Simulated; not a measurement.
Single-point calculation, with input and output: GaAs (part 1 of 2)

System: GaAs (slab, 18 atoms in the cell).
Method: DFT PBE, scalar-relativistic, plane waves, PAW, no spin polarisation.

The structure derives from an entry of the Crystallography Open Database. It belongs to a series of runs on one base structure; here: the substrate alone at its places in the stack. Figures and captions count atoms from 1; the log counts them from 0 in places.

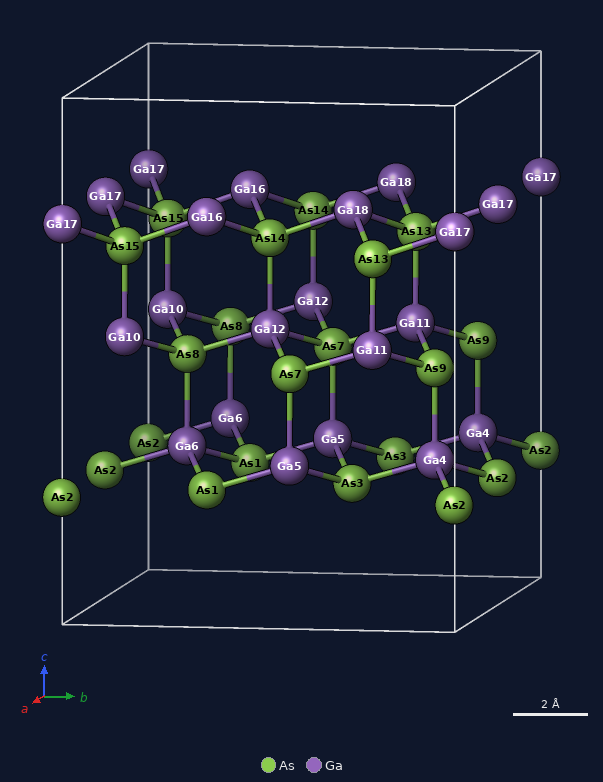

Fig. 1: The structure as given in the input (ball-and-stick view of the 2 × 1 repeat of the cell, with the vacuum cut short, seen slightly off an axis; atoms are numbered from 1 in the order of the input). Near neighbours in the crystal (not all of them lie inside the picture): As has 3 Ga at 2.47 to 2.48 Å; Ga has 4 As at 2.47 to 2.56 Å; As has 4 Ga at 2.47 to 2.56 Å; Ga has 3 As at 2.50 to 2.53 Å.

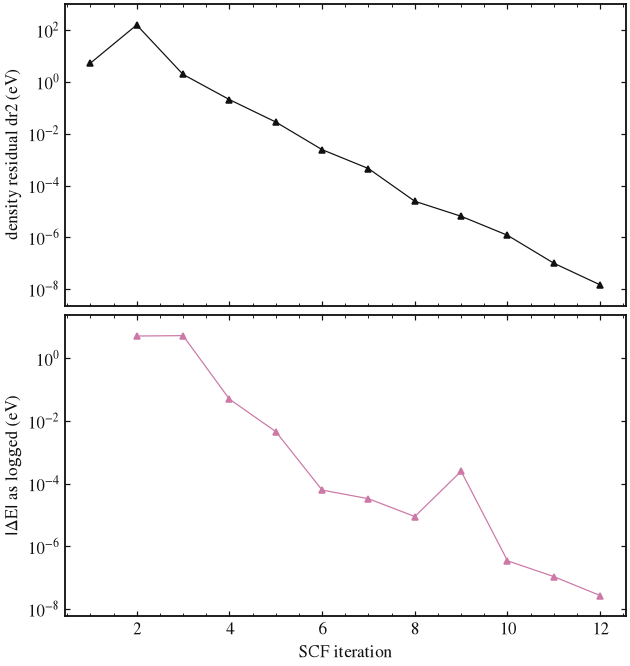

Fig. 2: Convergence of the self-consistent field: density residual dr2 and size of the energy change against the SCF iteration. The residual comes down, with one marked jump up, by a factor of about 30, at step 2.

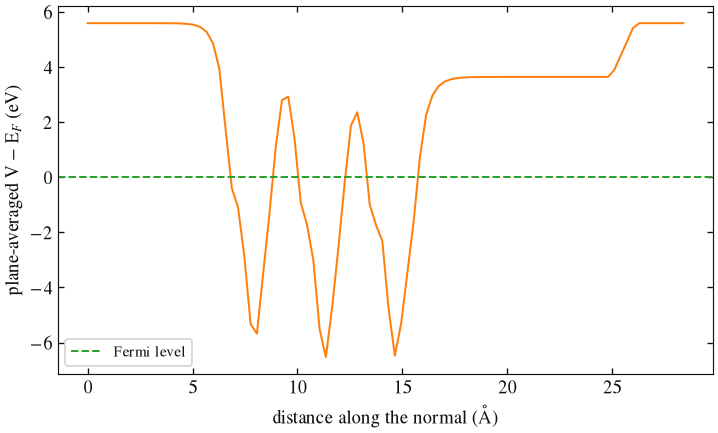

Fig. 3: Plane average of the electrostatic potential energy of an electron across the cell, from the Fermi level. The vacuum level lies 3.64 eV above the Fermi level on the upper side and 5.59 eV on the lower.

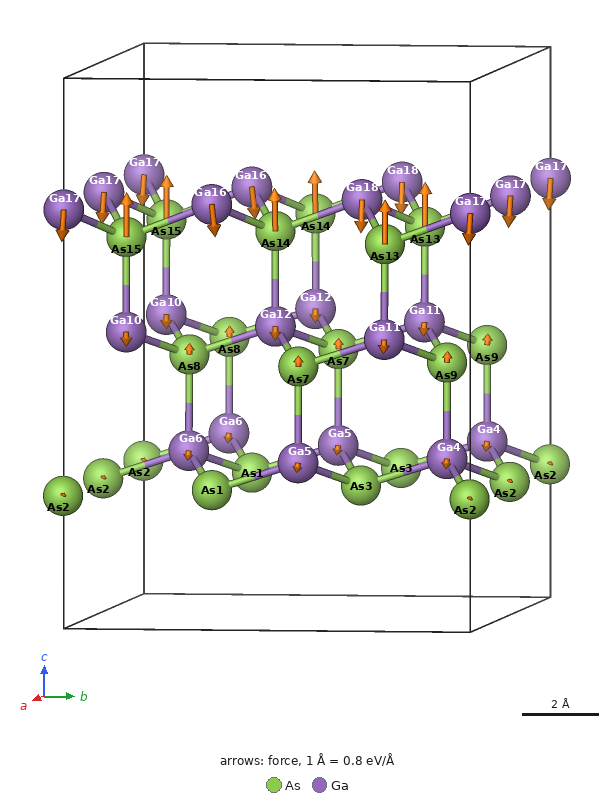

Fig. 4: Forces on the atoms as orange arrows (ball-and-stick view of the 2 × 1 repeat of the cell, with the vacuum cut short, seen slightly off an axis; atoms are numbered from 1 in the order of the input); the smallest are left out. The largest act on As13, As15 (0.95 eV/Å); As14 (0.93 eV/Å); Ga16, Ga18 (0.72 eV/Å); Ga17 (0.70 eV/Å), among others. The geometry is not a stationary point of this energy.

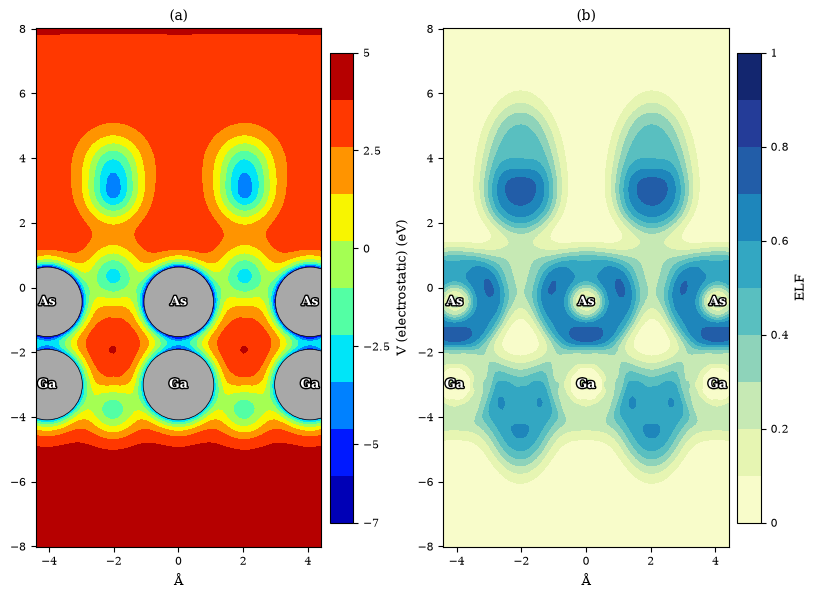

Fig. 5: (a) electrostatic potential (local pseudopotential plus Hartree) felt by an electron; (b) electron localisation function on the (010) plane of the calculation cell, a cut from vacuum to vacuum. Grey discs, where drawn, cover atomic cores. The strong features right at Ga lie inside the PAW spheres (semicore, d or f shells) and say nothing about bonding. The fields are those of the smooth PAW valence density.

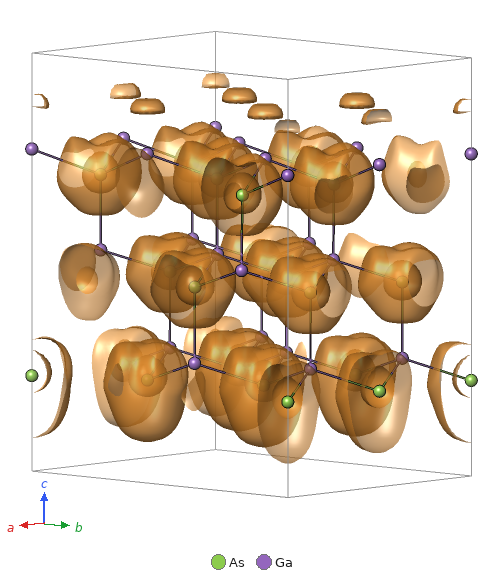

Fig. 6: Isosurface of the ELF at 0.55 (orange), seen at an oblique angle. Only the valence region is drawn (cores and ρ < 0.01 e/Å³ removed). Sticks mark near contacts. Counts are for one cell; the picture repeats the cell along the surface. Along the contacts the grid gives the following. Ga–As (2.47 Å): the ELF is about 0.70 at the midpoint.

These pictures come from the run below.

Input
```yaml
crystal:
  lattice:
    - [4.0626003656, 0.0, 0.0]
    - [-2.0313001828, 10.5549453661, 0.0]
    - [0.0, 0.0, 28.6874280604]
  atoms:
    - { symbol: As, position: [0.6690771754, 0.3319089155, 0.2579943962] }
    - { symbol: As, position: [-0.0010226501, -0.0016253416, 0.2570223348] }
    - { symbol: As, position: [0.3318823435, 0.6651837583, 0.2579281056] }
    - { symbol: Ga, position: [0.4433939805, 0.8880181015, 0.2851945464] }
    - { symbol: Ga, position: [0.7760703303, 0.5542981729, 0.2856938393] }
    - { symbol: Ga, position: [0.1126245324, 0.220225234, 0.285225553] }
    - { symbol: As, position: [0.7734650381, 0.5547669572, 0.3748374554] }
    - { symbol: As, position: [0.1154403807, 0.2217964419, 0.3743269089] }
    - { symbol: As, position: [0.4427462687, 0.8879298138, 0.3742679326] }
    - { symbol: Ga, position: [0.5605810965, 0.1103162902, 0.4018566912] }
    - { symbol: Ga, position: [0.8866219712, 0.7773489006, 0.402384872] }
    - { symbol: Ga, position: [0.2176428149, 0.4436521209, 0.4027086883] }
    - { symbol: As, position: [0.8798718424, 0.7781242409, 0.4905502988] }
    - { symbol: As, position: [0.223232634, 0.4439891333, 0.4909858945] }
    - { symbol: As, position: [0.562366671, 0.1110090632, 0.4899053993] }
    - { symbol: Ga, position: [0.6714965456, 0.331836757, 0.5225047645] }
    - { symbol: Ga, position: [0.0069268391, 0.0010295794, 0.5219604829] }
    - { symbol: Ga, position: [0.3202235596, 0.6667614819, 0.5225124165] }
basis:
  ecutwfc: 420
kpoints:
  mp_grid: { grid: [9, 4, 1] }
hamiltonian:
  xc: pbe
scf:
  occupations: { method: gaussian, width: 0.1 }
output:
  forces: true
  stress: true
  eigenvalues: true
  write_density: true
  write_potential: true
  elf: true
  volumetric_format: npy
efield:
  axis: 3
  dipole_correction: true
  ramp_width: 0.04
```

Launch command:
```bash
dft run input.yaml --threads 4 --pin off --max-ram 10240MiB --backend cpu --events-out ev --progress --plain --runs-dir out
```

The program's output
```
Engine: dft, aarch64-unknown-linux-gnu
Pseudopotentials: kind: paw
Pseudopotential: As, paw, valence charge 15, recommended cutoff 420 eV (normal), As.paw
Pseudopotential: Ga, paw, valence charge 13, recommended cutoff 420 eV (normal), Ga.paw
Functional definition: PBE
  parameter kappa = 0.804
  parameter beta = 0.06672455060314922
  exchange = pbe_x(kappa = kappa, mu = beta*pi^2/3)
  correlation = pbe_c(beta = beta)
Crystal: 18 atoms, lattice volume = 1230.132 Å³
Basis set: ecut = 420 eV, 24035 PW (Γ), exchange–correlation on 60×144×384 points (8 copies of the dense FFT grid, shifted against one another)
Bands: 152, of which v1, the nominal top of the filled ones, is band 126 counted from 1 (125 counted from 0)
Symmetry: 1 space group operations
Space group: P1 (ITA 1), of the structure as read, at distance tolerance 1.1e-4 Å
k-points: 19 of 36 (time reversal used)
Non-local potential: As, projectors of the file, l = 0: 2, l = 1: 2, l = 2: 3, l = 3: 1
Non-local potential: Ga, projectors of the file, l = 0: 2, l = 1: 2, l = 2: 3, l = 3: 1
PAW form: soft (Blöchl's): semilocal exchange-correlation on the pseudo side does not see the compensation charge
PAW one-centre angular grid: As, 590 points (default); XC on 64 Gauss nodes
PAW one-centre angular grid: Ga, 590 points (default); XC on 64 Gauss nodes
Initial density: superposition of atomic densities (neutral atoms: chi_scale 0, normalization atom), corrected by the library's trained network
Initial wavefunctions: pseudopotential atomic-orbital guess
Functional: x = pbe(κ = 0.804, μ = 0.2195149727645171), c = pbe(β = 0.06672455060314922)
SCF iter   1: F=—  HF=-77753.408259 eV  |F-HF|=—  |Δ(HF+E_count)|=         —  Δρ=3.80e-3  dr2=5.28e0  ethr=1.77e-3  p=0.388 e·Å  D=5.71e-2 V/Å  ΔV_dip=-1.64 eV  dr2_dipole=2.16e0  V_vac-E_F(+/−)=3.69/5.32 eV  ⟨swp⟩=6.4  Hψ=10550  notcnv=0  defer=96
efield: sawtooth ramp at fractional position 0.8698 (placed from the atoms, in the widest stretch of the axis that holds none; the zero of the levels goes with the place), width 0.0400; the density the first Hamiltonian is built on has a dipole p = 0.388 e·Å; the dipole correction subtracts the counter field D = 5.71e-2 V/Å, which shifts the + side's vacuum level by -1.64 eV against the − side's; the planar-averaged density in the ramp window peaks in size at 3.0e-6 e/Å³
preconditioner: auto → LDOS  [insulator: Δε(μ)=0.159 eV  Ē_g=13.788 eV  σ=0.100 eV  W_gap=0.71  n_scr=192 (ndim 8)  ℏωp=13.5 eV  f_vac=0.620  D(μ)=1.30/eV (n_scr^D=2)  ε∞_Penn≈2.0  β→1.0]
SCF iter   2: F=—  HF=-77758.583092 eV  |F-HF|=—  |Δ(HF+E_count)|=    5.17e0  Δρ=2.03e-2  dr2=1.58e2  ethr=1.77e-3  p=1.019 e·Å  D=1.50e-1 V/Å  ΔV_dip=-4.30 eV  dr2_dipole=7.17e1  V_vac-E_F(+/−)=2.23/6.53 eV  ⟨swp⟩=2.9  Hψ=3827  notcnv=0  defer=336  recentre
SCF iter   3: F=—  HF=-77753.263427 eV  |F-HF|=—  |Δ(HF+E_count)|=    5.32e0  Δρ=2.30e-3  dr2=1.95e0  ethr=1.77e-3  p=0.431 e·Å  D=6.34e-2 V/Å  ΔV_dip=-1.82 eV  dr2_dipole=7.94e-1  V_vac-E_F(+/−)=3.64/5.45 eV  ⟨swp⟩=2.7  Hψ=3694  notcnv=0  defer=119
SCF iter   4: F=—  HF=-77753.213243 eV  |F-HF|=—  |Δ(HF+E_count)|=   5.02e-2  Δρ=9.96e-4  dr2=2.08e-1  ethr=7.74e-4  p=0.479 e·Å  D=7.05e-2 V/Å  ΔV_dip=-2.02 eV  dr2_dipole=9.44e-2  V_vac-E_F(+/−)=3.59/5.61 eV  ⟨swp⟩=1.2  Hψ=3332  notcnv=0  defer=295
SCF iter   5: F=—  HF=-77753.208611 eV  |F-HF|=—  |Δ(HF+E_count)|=   4.63e-3  Δρ=3.72e-4  dr2=2.83e-2  ethr=8.25e-5  p=0.471 e·Å  D=6.93e-2 V/Å  ΔV_dip=-1.99 eV  dr2_dipole=1.31e-2  V_vac-E_F(+/−)=3.61/5.59 eV  ⟨swp⟩=1.0  Hψ=2566  notcnv=0  defer=295
SCF iter   6: F=—  HF=-77753.208548 eV  |F-HF|=—  |Δ(HF+E_count)|=   6.30e-5  Δρ=1.54e-4  dr2=2.43e-3  ethr=1.12e-5  p=0.466 e·Å  D=6.85e-2 V/Å  ΔV_dip=-1.97 eV  dr2_dipole=1.11e-3  V_vac-E_F(+/−)=3.62/5.59 eV  ⟨swp⟩=1.0  Hψ=2566  notcnv=0  defer=295
SCF iter   7: F=—  HF=-77753.208515 eV  |F-HF|=—  |Δ(HF+E_count)|=   3.33e-5  Δρ=6.56e-5  dr2=4.52e-4  ethr=9.62e-7  p=0.464 e·Å  D=6.83e-2 V/Å  ΔV_dip=-1.96 eV  dr2_dipole=2.11e-4  V_vac-E_F(+/−)=3.63/5.59 eV  ⟨swp⟩=1.6  Hψ=2644  notcnv=0  defer=295
SCF iter   8: F=—  HF=-77753.208524 eV  |F-HF|=—  |Δ(HF+E_count)|=   9.00e-6  Δρ=1.63e-5  dr2=2.47e-5  ethr=1.79e-7  p=0.463 e·Å  D=6.81e-2 V/Å  ΔV_dip=-1.95 eV  dr2_dipole=1.03e-5  V_vac-E_F(+/−)=3.64/5.59 eV  ⟨swp⟩=2.0  Hψ=2989  notcnv=0  defer=295
SCF iter   9: F=—  HF=-77753.208775 eV  |F-HF|=—  |Δ(HF+E_count)|=   2.51e-4  Δρ=8.10e-6  dr2=6.50e-6  ethr=9.80e-9  p=0.463 e·Å  D=6.80e-2 V/Å  ΔV_dip=-1.95 eV  dr2_dipole=1.76e-6  V_vac-E_F(+/−)=3.64/5.59 eV  ⟨swp⟩=2.0  Hψ=4153  notcnv=0  defer=300
SCF iter  10: F=—  HF=-77753.208776 eV  |F-HF|=—  |Δ(HF+E_count)|=   3.49e-7  Δρ=3.89e-6  dr2=1.20e-6  ethr=2.58e-9  p=0.462 e·Å  D=6.80e-2 V/Å  ΔV_dip=-1.95 eV  dr2_dipole=2.52e-7  V_vac-E_F(+/−)=3.64/5.59 eV  ⟨swp⟩=1.0  Hψ=2582  notcnv=0  defer=302
SCF iter  11: F=—  HF=-77753.208776 eV  |F-HF|=—  |Δ(HF+E_count)|=   1.09e-7  Δρ=1.41e-6  dr2=1.00e-7  ethr=3.97e-11  p=0.462 e·Å  D=6.80e-2 V/Å  ΔV_dip=-1.95 eV  dr2_dipole=7.46e-9  V_vac-E_F(+/−)=3.64/5.59 eV  ⟨swp⟩=18.2  Hψ=24256  notcnv=0
SCF iter  12: F=-77753.208776 eV  HF=-77753.208776 eV  |F-HF|=2.22e-8  |Δ(HF+E_count)|=   2.71e-8  Δρ=6.86e-7  dr2=1.46e-8  ethr=3.97e-11  p=0.462 e·Å  D=6.80e-2 V/Å  ΔV_dip=-1.95 eV  dr2_dipole=6.58e-10  V_vac-E_F(+/−)=3.64/5.59 eV  ⟨swp⟩=11.0  Hψ=18912  notcnv=0
SCF 1 converged in 12 iterations: F = -77753.208776 eV  dr2 = 1.46e-8
  greatest PAW one-centre occupation: 0.999 electrons in one spin orbital (limit 2), on the As atom at site 0 (counted from 0), in its partial waves of l = 2
SCF converged after 12 iterations
Free energy (F): -77753.208776 eV
Harris-Foulkes:  -77753.208776 eV  (|F-HF|=2.22e-8)
Internal energy: -77753.169487 eV  (E = F + TS)
E sigma→0 (E₀):  -77753.189132 eV
Entropy (-TS):   -0.039289 eV (-2.183 meV/atom)
Fermi energy:    -0.371961 eV
Dipole field:    D = 0.068004 V/Å  (p = 0.462304 e·Å, saw-weighted, corrected)
Work function:   Φ+ = 3.6406 eV   Φ− = 5.5915 eV
Levels:          The Fermi level and band energies are counted from a zero that moves with the ramp; work functions are not
```

Cost: a run of the PBE single point behind this (18 atoms in its input) took 3.7 min (wall time) on 4 threads of Arm Neoverse V1, with a peak memory of 4.9 GiB. The host was shared, so the time is rough. The program was a development build.
